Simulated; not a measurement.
# Single-point calculation of MoWS₄ (part 1 of 3)

- system: MoWS₄ (6 atoms in the cell)
- method: DFT PBE+U, scalar-relativistic, plane waves, PAW, Ueff = 3 eV on Mo atom 1 d; Ueff = 3 eV on W atom 6 d, spin-polarised

The structure derives from a Materials Project entry. It belongs to a series of runs on one base structure; here: natural orbitals of the symmetric run, filled by rank. Figures and captions count atoms from 1; the log counts them from 0 in places.

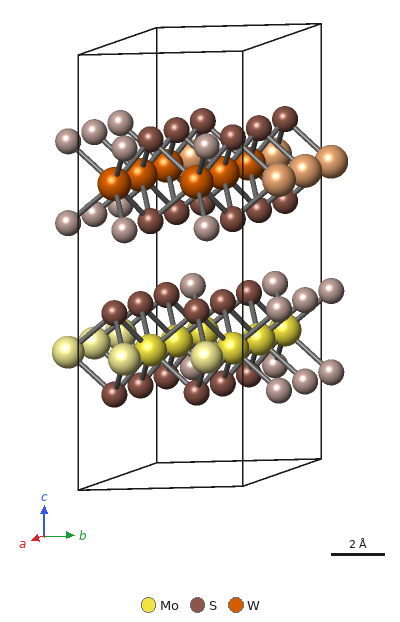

Fig. 1: The structure as given in the input (ball-and-stick view of the 3 × 2 repeat of the cell, with the vacuum cut short, seen slightly off an axis; neighbours outside the cell are drawn fainter). Near neighbours in the crystal (not all of them lie inside the picture): Mo has 6 S at 2.41 Å; S has 3 W at 2.41 Å; S has 3 Mo at 2.41 Å; W has 6 S at 2.41 Å.

### Input file
```yaml
crystal:
  lattice:
    - [3.18488881, 0.0, 0.0]
    - [-1.5924444, 2.75819462, 0.0]
    - [0.0, 0.0, 21.61407786]
  atoms:
    - { symbol: Mo, position: [0.3333333333, 0.6666666667, 0.15108382], spin: 3.0 }
    - { symbol: S, position: [0.3333333333, 0.6666666667, 0.52289728] }
    - { symbol: S, position: [0.6666666667, 0.3333333333, 0.07936176] }
    - { symbol: S, position: [0.6666666667, 0.3333333333, 0.22283273] }
    - { symbol: S, position: [0.3333333333, 0.6666666667, 0.37864326] }
    - { symbol: W, position: [0.6666666667, 0.3333333333, 0.45078614], spin: -1.0 }
basis:
  ecutwfc: 420
  ecutrho_ratio: 4
kpoints:
  mp_grid: { grid: [7, 7, 1] }
hamiltonian:
  xc: pbe
  hubbard:
    sites:
      - { site: 0, l: d, u_eff: 3.0, starting_ns: [{ spin: up, occupation_matrix: s0up }, { spin: down, occupation_matrix: s0down }] }
      - { site: 5, l: d, u_eff: 3.0, starting_ns: [{ spin: up, occupation_matrix: s5up }, { spin: down, occupation_matrix: s5down }] }
    occupation_matrices:
      s0up:
        matrix:
          - [0.97, 0.0, 0.0, 0.0, 0.0]
          - [0.0, 0.02, 0.0, 0.0, 0.00095]
          - [0.0, 0.0, 0.02, 0.00095, 0.0]
          - [0.0, 0.0, 0.00095, 0.97, 0.0]
          - [0.0, 0.00095, 0.0, 0.0, 0.97]
      s0down:
        matrix:
          - [0.02, 0.0, 0.0, 0.0, 0.0]
          - [0.0, 0.02, 0.0, 0.0, 0.0]
          - [0.0, 0.0, 0.02, 0.0, 0.0]
          - [0.0, 0.0, 0.0, 0.02, 0.0]
          - [0.0, 0.0, 0.0, 0.0, 0.02]
      s5up:
        matrix:
          - [0.02, 0.0, 0.0, 0.0, 0.0]
          - [0.0, 0.02, 0.0, 0.0, 0.0]
          - [0.0, 0.0, 0.02, 0.0, 0.0]
          - [0.0, 0.0, 0.0, 0.02, 0.0]
          - [0.0, 0.0, 0.0, 0.0, 0.02]
      s5down:
        matrix:
          - [0.97, 0.0, 0.0, 0.0, 0.0]
          - [0.0, 0.02, 0.0, 0.0, 0.0]
          - [0.0, 0.0, 0.02, 0.0, 0.0]
          - [0.0, 0.0, 0.0, 0.02, 0.0]
          - [0.0, 0.0, 0.0, 0.0, 0.02]
    ns_hold: { iters: 10 }
scf:
  occupations: { method: gaussian, width: 0.05 }
  lower_state_search: "off"
  max_iter: 150
output:
  forces: true
  stress: true
  eigenvalues: true
  populations: true
  hubbard: { sites: [{ site: 0, l: d }, { site: 5, l: d }] }
  write_density: true
  write_potential: true
  elf: true
  volumetric_format: npy
magnetization:
  spin_polarized: true
```

Hardware: 4 threads of Intel Xeon (Sapphire Rapids), 16 GiB of memory available, shared host.

Run as:
```bash
dft run input.yaml --threads 4 --pin off --max-ram 6144MiB --backend cpu --events-out ev --progress --plain --runs-dir out
```

### What the program printed
```
Mo: projections on atomic orbitals take those of the free atom [Ar 3d10] 4s2 4p6 4d5 5s1, of charge +0.00 (hamiltonian.pseudopotentials.projection_atoms); the dataset's partial waves leave at most 6.0e-6 of an orbital's norm unspanned inside its sphere
S: projections on atomic orbitals take those of the free atom [Ne] 3s2 3p4, of charge +0.00 (hamiltonian.pseudopotentials.projection_atoms); the dataset's partial waves leave at most 1.6e-7 of an orbital's norm unspanned inside its sphere
W: projections on atomic orbitals take those of the free atom [Kr 4d10 4f14] 5s2 5p6 5d4 6s2, of charge +0.00 (hamiltonian.pseudopotentials.projection_atoms); the dataset's partial waves leave at most 6.5e-5 of an orbital's norm unspanned inside its sphere
Engine: dft, x86_64-unknown-linux-gnu
Pseudopotentials: kind: paw
Pseudopotential: Mo, paw, valence charge 14, recommended cutoff 420 eV (normal), Mo.paw
Pseudopotential: S, paw, valence charge 6, recommended cutoff 420 eV (normal), S.paw
Pseudopotential: W, paw, valence charge 14, recommended cutoff 420 eV (normal), W.paw
Functional definition: PBE
  parameter kappa = 0.804
  parameter beta = 0.06672455060314922
  exchange = pbe_x(kappa = kappa, mu = beta*pi^2/3)
  correlation = pbe_c(beta = beta)
Crystal: 6 atoms, lattice volume = 189.870 Å³
Basis set: ecut = 420 eV, 3721 PW (Γ), exchange–correlation on 48×48×300 points (8 copies of the dense FFT grid, shifted against one another)
Bands: 34, of which v1, the nominal top of the filled ones, is band 26 counted from 1 (25 counted from 0)
Symmetry: 6 space group operations
Space group: P3m1 (ITA 156), of the structure as read, at distance tolerance 5.7e-5 Å
Magnetic group: BNS 156.49 (UNI 1279), of the structure as read, at distance tolerance 5.7e-5 Å
k-points: 8 of 49 (time reversal used)
Non-local potential: Mo, projectors of the file, l = 0: 3, l = 1: 2, l = 2: 2, l = 3: 1
Non-local potential: S, projectors of the file, l = 0: 2, l = 1: 2, l = 2: 2
Non-local potential: W, projectors of the file, l = 0: 3, l = 1: 2, l = 2: 2, l = 3: 1
PAW form: soft (Blöchl's): semilocal exchange-correlation on the pseudo side does not see the compensation charge
PAW one-centre angular grid: Mo, 590 points (default); XC on 64 Gauss nodes
PAW one-centre angular grid: S, 110 points (default); XC on 64 Gauss nodes
PAW one-centre angular grid: W, 590 points (default); XC on 64 Gauss nodes
Starting moments: Σ|m| = 4 μB on 2 of 6 sites
Initial wavefunctions: pseudopotential atomic-orbital guess
Functional: x = pbe(κ = 0.804, μ = 0.2195149727645171), c = pbe(β = 0.06672455060314922)
```

The run behind this (6 atoms in its input) took 8.1 s on 4 threads of Intel Xeon Platinum 8488C (Sapphire Rapids). The machine was shared with other jobs. The program was a development build.
